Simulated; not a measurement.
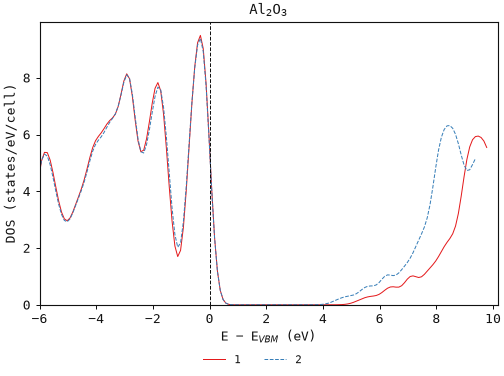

Total densities of states of Al₂O₃, space group Cmc2_1 (No. 36), 10 atoms in the primitive cell (a = 5.56 Å, b = 5.56 Å, c = 4.92 Å, α = 90.00°, β = 90.00°, γ = 59.29°), by two methods on the same cell. The DOS curves are built from the levels of the k mesh with Gaussians 0.55 eV wide, which also blur the band edges; ripples of that width can come from the mesh. Each is counted from its own valence-band top.

### Which curve is which? The methods: LDA, r2SCAN.

1 is r2SCAN; 2 is LDA. r2SCAN gives a gap of 4.97 eV and LDA gives a gap of 4.17 eV.

Settings. r2SCAN: built-in PAW, no spin polarisation, no spin-orbit coupling, 6×6×6 k mesh, 500 eV cutoff, Fermi-Dirac smearing of 0.05 eV. LDA: built-in PAW, no spin polarisation, no spin-orbit coupling, 6×6×6 k mesh, 420 eV cutoff, Fermi-Dirac smearing of 0.05 eV.

Gaps are the smallest over all k points computed. The PAW data sets were made with another functional. LDA, GGA and most meta-GGA functionals understate gaps. The usual form of Al2O3 is corundum.

Wall time of the runs with 10 atoms in the input: LDA band structure, 27 s; r2SCAN band structure, 28 s. They ran on 4 threads of Arm Neoverse V2. This isn't a like-for-like benchmark. The hosts were shared, and the program was a development build.
